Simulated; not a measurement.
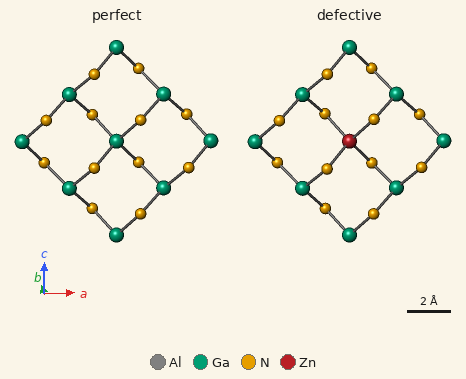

Left: perfect AlGa$_{3}$N$_{4}$. Right: the same region with one point defect, after relaxing the atoms in a supercell of 32 sites. The picture is a ball-and-stick view of the atoms within 4.6 Å of one point, in a slice 3.4 Å thick across the line of sight, seen from a free direction.

The calculation used an electronic-structure code, DFT PBEsol, scalar-relativistic, plane waves, PAW. (plane-wave cutoff 420 eV; k-point mesh 2 × 2 × 2; occupations gaussian; smearing width 0.01 eV; mesh shifted by (0.5, 0.5, 0.5); collinear spin) The cell is small and the k-mesh coarse, so the numbers are rough. The axes drawn are those of the host's conventional cell.

What kind of defect was made?

Answer. A gallium atom is replaced by zinc.

The charge state of the cell is 0.

How does the lattice respond?

Answer. In the host the Ga atom has 4 N at 1.95 Å; the Zn atom ends with 4 N at 2.00 Å. Of the host's atoms, a nitrogen atom moves furthest from its site, by 0.06 Å. Relaxing the atoms from the host's sites lowers the energy by 0.11 eV. At a tolerance of 0.02 Å the relaxed supercell has space group I-42m.

Wall-clock times with 32 atoms in the input, where recorded: PBEsol single point, 6.8 s on 4 threads of Arm Neoverse V1; PBEsol relaxation, 41 s on 4 threads of virtual AMD Turin (Zen 5). Each time covers all that its run computed. The machines were shared, and the program was a development build.
